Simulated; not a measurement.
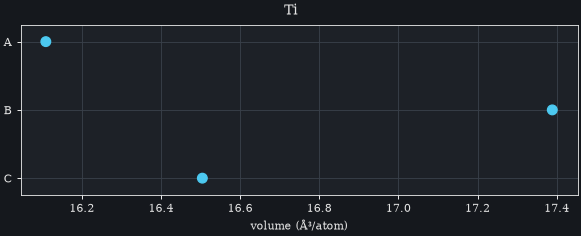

The picture above shows the volume by functional for Ti, space group P6_3/mmc (No. 194). The labels are replaced by letters. In alphabetical order the cases are: LDA; PBE; PBE+D3(BJ).

Structure:
```yaml
crystal:
  lattice:
    - [2.95000, 0.00000, 0.00000]
    - [-1.47500, 2.55477, 0.00000]
    - [0.00000, 0.00000, 4.68000]
  atoms:
    - { symbol: Ti, position: [0.33333, 0.66667, 0.25000] }
    - { symbol: Ti, position: [0.66667, 0.33333, 0.75000] }
```

Method: volume and cell lengths of one structure relaxed by several density functionals; plane waves with PAW datasets, Γ-centred k mesh. All runs: no spin polarisation.

```json
{"setting": "occupations", "value": "Gaussian"}
{"setting": "smearing width", "value": "0.1 eV"}
```

The space group named is that of the starting cell.

Question: Which letter stands for which functional?

Answer: A: LDA (16.1 Å³/atom); B: PBE (17.4 Å³/atom); C: PBE+D3(BJ) (16.5 Å³/atom).

Run times: 3 of the runs behind this (inputs of 2 atoms) took 26 to 48 s of wall time each, on one thread of Arm Neoverse V2 or Intel Xeon Platinum 8259CL (Skylake/Cascade Lake). The hosts were shared, and the program was a development build.
